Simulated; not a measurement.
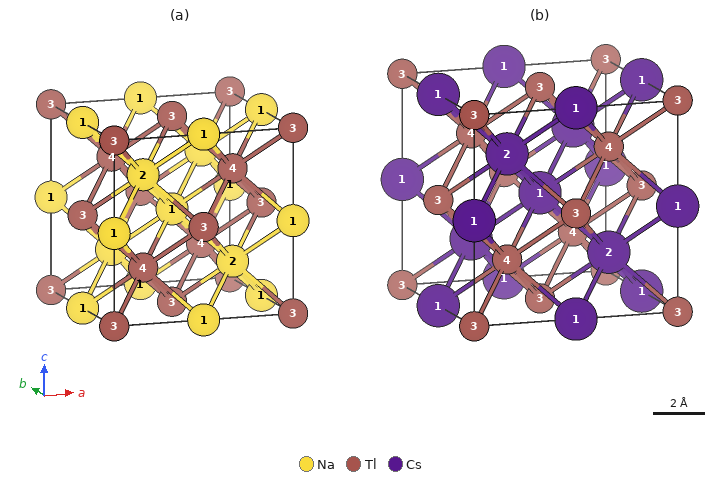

Left: a crystal of NaTl (set up in Fd-3m). Right: the same structure after one change, at the same scale. Style: ball-and-stick. Shown: the conventional cell (4 times the calculation's cell), slightly off an axis. Lengths and directions refer to the drawn axes.

All numbers below come from an electronic-structure code, DFT PBEsol, scalar-relativistic, plane waves, PAW. Set-up: plane-wave cutoff 420 eV; occupations gaussian; smearing width 0.1 eV; no spin polarisation. The k-mesh is chosen for each cell (10×10×10, 8×8×8).

Q: Which change leads from the left to the right?

A: Every sodium atom is replaced by caesium, which gives CsTl. Cell and atoms are relaxed again (to zero pressure within 0.1 GPa, forces under 0.01 eV/Å).

Q: How do the computed properties respond?

A: The volume per atom goes from 26.11 to 38.44 Å³. Cell: a = b = c 7.476 → 8.504 Å (+13.8 %). Volume +47.2 %. The space group stays Fd-3m (No. 227).

Timing: of two of the runs behind this (PBEsol cell relaxation; inputs of 4 atoms), the shorter needed 18 s of wall time and the longer 47 s, on one thread of Arm Neoverse V1 or Arm Neoverse V2. The hosts were shared, and the program was a development build.
